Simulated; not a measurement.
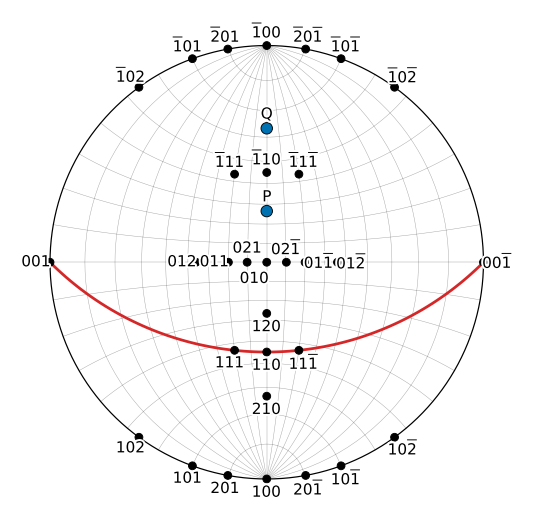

Crystal: Al3Cu, the geometry relaxed with DFT PBE, scalar-relativistic, plane waves, PAW. Stereographic projection of plane normals (upper hemisphere) centred on (0 1 0). The drawing is computed from the coordinates (standard cell, symmetry found to 0.002 Å).

a = 2.803 Å, b = 2.803 Å, c = 7.676 Å, α = 90.00°, β = 90.00°, γ = 90.00°.

Index the poles marked P, Q.

Answer. P is (−1 2 0), 26.6° from the centre; Q is (−2 1 0), 63.4° from the centre.

Which zone does the coloured great circle trace?

Answer. The zone [1 −1 0]: its poles satisfy h − k = 0.

What is the angle between the normals of (0 1 1) and (−1 0 −1), and what are their d_hkl = 1/|g|?

Answer. 96.8°; d = 2.633 Å and 2.633 Å.

Timing: a run of the PBE cell relaxation behind this (4 atoms in its input) needed 27 s on 2 threads of Arm Neoverse V1. The host was shared with other jobs. The program was a development build.
